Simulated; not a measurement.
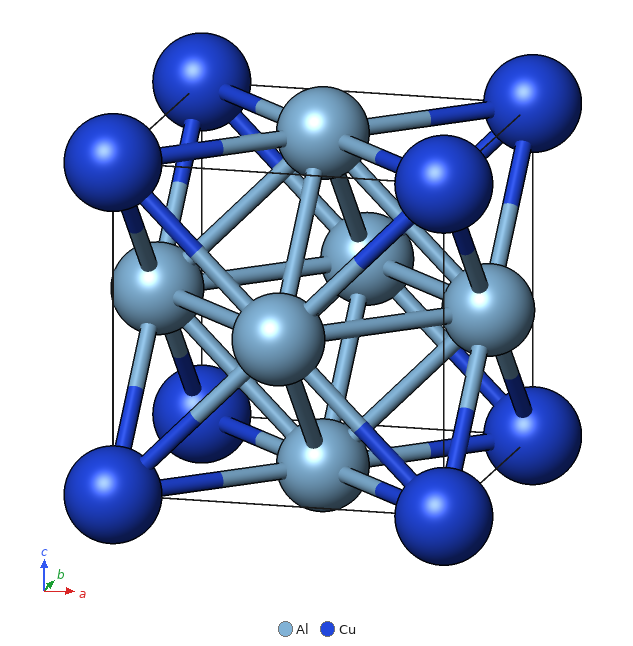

Structure drawing (ball-and-stick), viewed slightly off an axis. The wireframe shows the conventional unit cell. Cell: a = 3.89 Å, b = 3.89 Å, c = 3.89 Å, α = 90.00°, β = 90.00°, γ = 90.00°.

Origin of the cell: a structure listed in the Materials Project. Earlier steps of the study may have refined or changed the cell and positions. A calculation with the program used it as input.

Question: What can be read from this drawing?

Answer: This is Al3Cu. It is primitive cubic, space group Pm-3m (No. 221). Type of structure: Cu₃Au (L1₂) type. Atoms per cell: 4 (3 Al, 1 Cu). About every Al there are eight Al and four Cu in a cuboctahedral arrangement (about 2.8 Å to Al, 2.8 Å to Cu). Around each Cu lie twelve Al in a cuboctahedral arrangement at about 2.8 Å. The bonds build a three-dimensional framework.

Computed with DFT r2SCAN, scalar-relativistic, plane waves, PAW. Settings: a cutoff energy of 500 eV, 12×12×12 k-mesh, Gaussian smearing of 0.1 eV, no spin polarisation.

Question: Predict the gap.

Answer: No gap: in this calculation bands cross the Fermi level.

Question: List the Bader charges.

Answer: Al +0.31 e; Cu -0.93 e.

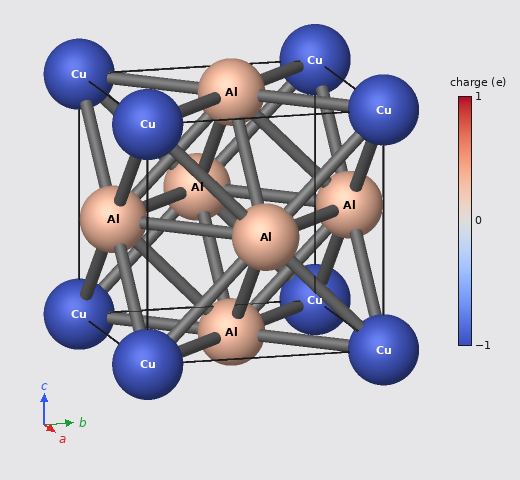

The atoms coloured by those charges. The run's cell of 4 atoms is drawn.

Question: Is this the optimised geometry for these settings?

Answer: Yes. All forces vanish to within 0.01 eV/Å. The pressure is 0.0 GPa, close to zero.

Timing: a run of the r2SCAN single point behind this (4 atoms in its input) took 2.2 min on one thread of AMD EPYC 7571, with a peak memory of 0.62 GiB. Command: `dft run input.yaml --threads 1 --pin off --max-ram 2560MiB --backend cpu --events-out ev --progress --plain --runs-dir out`. The host was shared with other jobs. The program was a development build.
